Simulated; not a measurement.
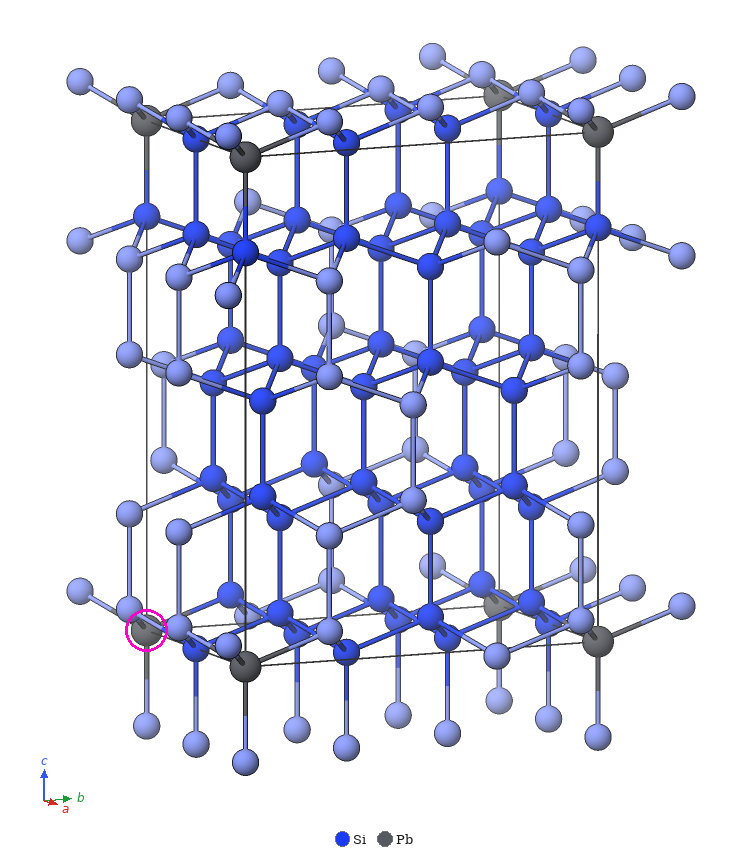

The figure gives a ball-and-stick picture of the atoms, viewed slightly off an axis. Lines trace the edges of the cell (the run's own, in a reduced setting). The bonded neighbours beyond the faces are included, in fainter colours.

The lattice constants are a = 7.59 Å, b = 10.04 Å, c = 12.71 Å, α = 90.00°, β = 90.00°, γ = 100.89°.

The bonds drawn are Pb–Si up to 3.34 Å, Si–Si up to 2.58 Å (cut-off distances).

The composition is Si47Pb.

**What extended units do the bonds make?**

The bonds build a three-dimensional framework.

**Identify the circled atom and its coordination.**

It is the only lead atom in the cell, bonded to four Si in a tetrahedral arrangement at about 2.3 to 2.4 Å.

The cell started as a structure as deposited in the Crystallography Open Database, repeated into a supercell with a point defect put in. Earlier steps of the study may have refined or changed the cell and positions. It was run through an electronic-structure code as a DFT input.

At this level of theory the cell isn't at rest (force components up to 3.4 eV/Å), so its distances can differ from those at equilibrium, the more so the softer the solid.

Timing: the run behind this (48 atoms in its input) took 2.4 min of wall time on one thread of Intel Xeon Platinum 8375C (Ice Lake). The command was `dft run input.yaml --threads 1 --pin off --max-ram 3072MiB --backend cpu --events-out ev --progress --plain --runs-dir out`. The host was shared, and the program was a development build.
